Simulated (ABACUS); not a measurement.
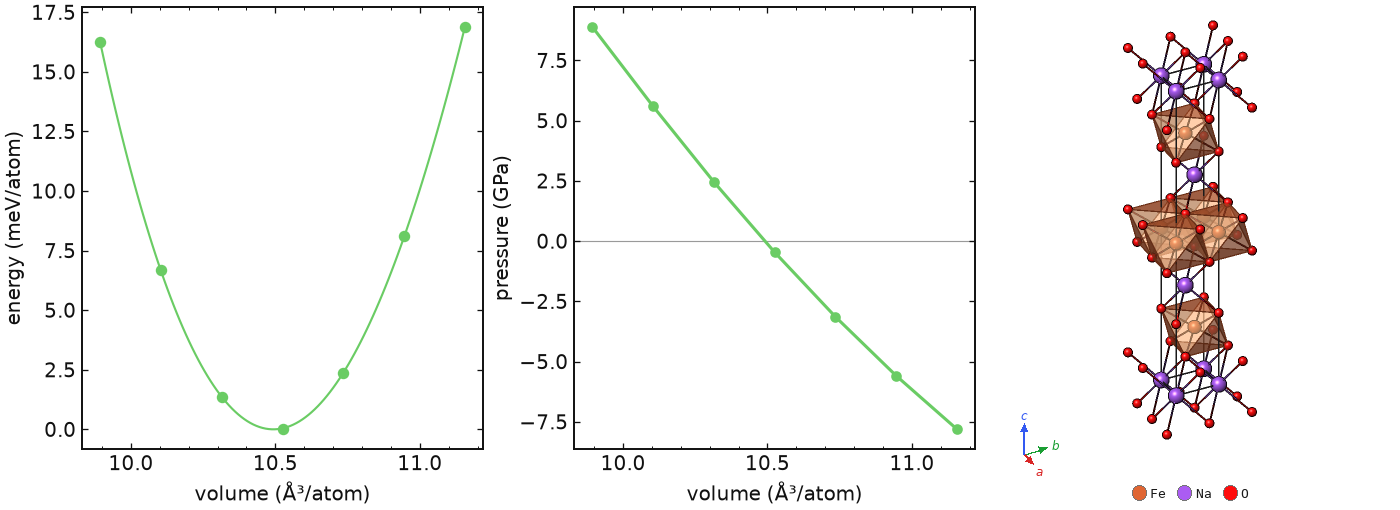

Figure. Energy and pressure against volume for NaFeO₂, space group R-3m (No. 166). The conventional cell is drawn beside the plot.

A third-order Birch–Murnaghan fit gives V0 = 10.49 Å³/atom, B0 = 140 GPa and B′ = 3.1. The energy is 16.25 meV/atom at volume 9.89 Å³/atom and 16.89 meV/atom at 11.16 Å³/atom; the lowest computed point is at volume 10.52 Å³/atom (0.03 meV/atom). The pressure falls from 8.90 GPa at volume 9.89 Å³/atom to −7.81 GPa at 11.16 Å³/atom, and changes sign near 10.49 Å³/atom.

How it was computed, with ABACUS 3.10.1: DFT in plane waves or numerical atomic orbitals with pseudopotentials, collinear spins; energies at scaled volumes of the given cell, shape and fractions fixed, counted from the fit's minimum, third-order Birch-Murnaghan fit. Level: PBEsol, collinear spin.

k mesh 10×10×10; occupations Fermi–Dirac; smearing width 0.05 eV; potentials PseudoDojo NC SR 0.4.1 PBEsol standard; wave cutoff 1225 eV; density cutoff 4898 eV; program settings basis pw.

Cell as given: a = 5.614 Å, b = 5.614 Å, c = 5.614 Å, α = 31.18°, β = 31.18°, γ = 31.18°; 4 atoms.

Keep in mind: the atomic fractions, and in a volume scan the shape, are frozen while scaling, which makes layered, chain and framework solids too stiff.

Time and hardware: 8 timed runs behind this (PBEsol equation of state; inputs of 4 atoms) took 2.5 to 25 min of wall time each (median 4.3 min), on 4 MPI ranks of Intel Xeon 6975P-C (Granite Rapids). Launch command: `OMP_NUM_THREADS=1 mpirun -np 4 abacus > log`. The hosts were shared, so the times are rough.
